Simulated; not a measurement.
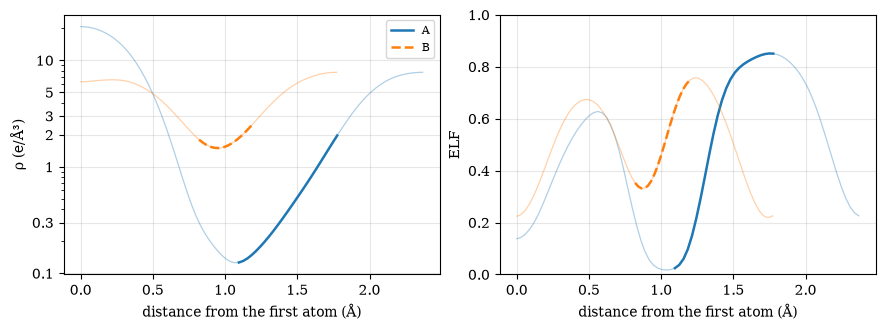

The picture shows: Na$_{2}$MoO$_{4}$. Valence pseudo-density and ELF along straight lines between neighbouring atoms. Thin, pale parts lie inside the atomic spheres.

Space group Fd-3m; a cell that goes back to a database of computed crystals (as listed there, or changed since), not necessarily the ambient phase; not relaxed (largest force 0.3 eV/Å); computed pressure about 5 GPa in this cell; computed without spin polarisation.

These are results of an electronic-structure code, DFT, PBE, plane-wave PAW, default files, scalar-relativistic, not measurements.

The density is the valence pseudo-density of a PAW calculation; it isn't the true density close to the nuclei.

Input

```
crystal:
  lattice:
    - [0.0, 4.5156359413, 4.5156359413]
    - [4.5156359413, 0.0, 4.5156359413]
    - [4.5156359413, 4.5156359413, 0.0]
  atoms:
    - { symbol: Na, position: [0.125, 0.125, 0.125] }
    - { symbol: Na, position: [0.625, 0.125, 0.125] }
    - { symbol: Na, position: [0.125, 0.125, 0.625] }
    - { symbol: Na, position: [0.125, 0.625, 0.125] }
    - { symbol: Mo, position: [0.5, 0.5, 0.5] }
    - { symbol: Mo, position: [0.75, 0.75, 0.75] }
    - { symbol: O, position: [0.86330151, 0.86330151, 0.86330151] }
    - { symbol: O, position: [0.83990453, 0.38669849, 0.38669849] }
    - { symbol: O, position: [0.38669849, 0.38669849, 0.83990453] }
    - { symbol: O, position: [0.38669849, 0.83990453, 0.38669849] }
    - { symbol: O, position: [0.86330151, 0.86330151, 0.41009547] }
    - { symbol: O, position: [0.86330151, 0.41009547, 0.86330151] }
    - { symbol: O, position: [0.38669849, 0.38669849, 0.38669849] }
    - { symbol: O, position: [0.41009547, 0.86330151, 0.86330151] }
kpoints:
  mp_grid: { grid: [5, 5, 5] }
scf:
  occupations: { method: fermi_dirac, width: 0.02 }
hamiltonian:
  xc: pbe
  pseudopotentials: { kind: paw }
output:
  forces: true
  stress: true
  populations: true
  efg:
    quadrupole_moments_barn: { Na: 0.104, Mo: -0.022, O: -0.02558 }
    contact_densities: true
  write_density: true
  write_potential: true
  elf: true
  volumetric_format: npy
```

Launched as:

```sh
dft run input.yaml --threads 1 --pin off --max-ram 2560MiB --backend cpu --events-out ev --progress --plain --runs-dir out
```

Below, planes, directions and counts refer to the conventional cell (a = 9.03 Å, b = 9.03 Å, c = 9.03 Å, α = 90.00°, β = 90.00°, γ = 90.00°).

Which curve belongs to which contact (Mo–O and Na–O)? The first atom named is at distance zero.

Curve A: Na–O (2.37 Å): the density is about 0.15 e/Å³ at the midpoint; the ELF peaks at about 0.85 in the valence shell of O, 0.6 Å from its nucleus, and is about 0.10 at the midpoint (an ionic contact with no shared pair). Curve B: Mo–O (1.77 Å): the density is about 1.6 e/Å³ at the midpoint; the ELF peaks at about 0.75 in the valence shell of O, 0.5 Å from its nucleus, and drops to about 0.35 between the two atoms.

Time and hardware: a run of the calculation behind this (14 atoms in its input) took 5.8 s on one thread of Intel Xeon 6975P-C (Granite Rapids), with a peak memory of 0.57 GiB. The host was shared with other jobs. The program was a development build.
